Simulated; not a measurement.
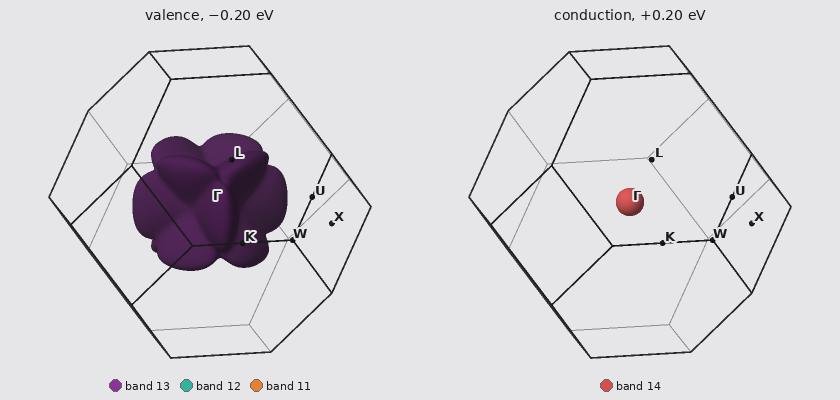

MgSe in space group F-43m: constant-energy surfaces at both band edges (energies from each edge).

Computed with an electronic-structure code, DFT PBE, scalar-relativistic, plane waves, PAW; levels and slopes on a dense k mesh at the converged density. No spin polarisation. k mesh for the levels: 34×34×34. The geometry was not relaxed. The cell comes from a database of computed structures, not from a measurement.

Masses come from a second pass at points close to the extrema; at the energies drawn a band may no longer be parabolic.

**Is the gap direct or indirect, and how large does the calculation make it?**

The gap is direct, 2.67 eV at this level of theory (semilocal functionals give gaps that are too small, and can reorder valleys that lie close).

**Give the valleys and their effective masses.**

Valence band (extrema up to 0.20 eV from the edge): one maximum at Γ, three bands meeting there, with masses of 0.24 and 1.21 mₑ among them, each the same along x, y and z. Band 13 forms the valence edge; band 12 meets it there and band 11 meets it there.
Conduction band (extrema up to 0.20 eV from the edge): one minimum at Γ, mass 0.19 mₑ in all directions. Band 14 forms the conduction edge.

Where one band's surface lies inside another's, the outer one hides all or part of it.

Spin-orbit coupling, left out here, can change the gap, its kind, the place of the band edges and the masses, since the compound holds Se.

Cost: 2.2 min on 1 thread of Arm Neoverse N1, on a shared host, peak memory 0.71 GiB.
